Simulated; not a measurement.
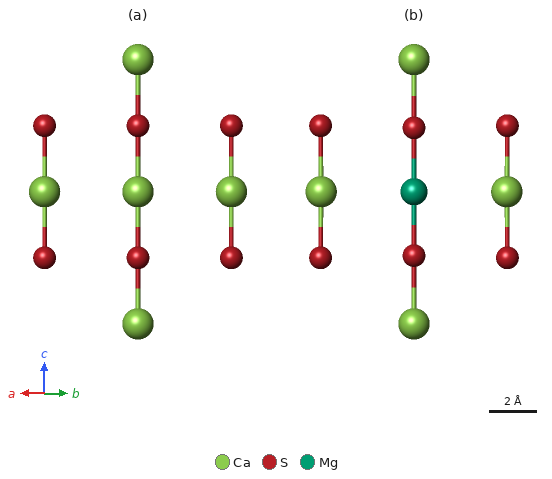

Left: perfect CaS. Right: the same region with one point defect, after relaxing the atoms in a supercell of 32 sites. Style: ball-and-stick. Shown: the atoms within 6.0 Å of one point, in a slice 3.4 Å thick across the line of sight, along [110].

These are results of an electronic-structure code, DFT PBE, scalar-relativistic, plane waves, PAW, not measurements. Set-up: plane-wave cutoff 420 eV; k-point mesh 2 × 2 × 2; occupations gaussian; smearing width 0.01 eV; mesh shifted by (0.5, 0.5, 0.5); no spin polarisation. The cell is small and the k-mesh coarse, so the numbers are rough. The axes drawn are those of the host's conventional cell.

Q: Which defect is it?

A: A calcium atom is replaced by magnesium.

The charge state of the cell is 0.

Q: How does the lattice respond?

A: In the host the Ca atom has 6 S at 2.86 Å; the Mg atom ends with 6 S at 2.76 Å. Of the host's atoms, a sulfur atom moves furthest from its site, by 0.09 Å. Relaxing the atoms from the host's sites lowers the energy by 0.13 eV. At a tolerance of 0.02 Å the relaxed supercell has space group Im-3m.

Wall times with 32 atoms in the input, where recorded: PBE single point, 1.7 s on 4 threads of AMD EPYC 9R45 (Zen 5); PBE relaxation, 23 s on 4 threads (processor not recorded). This isn't a like-for-like benchmark. Some machines were shared with other jobs. The program was a development build.
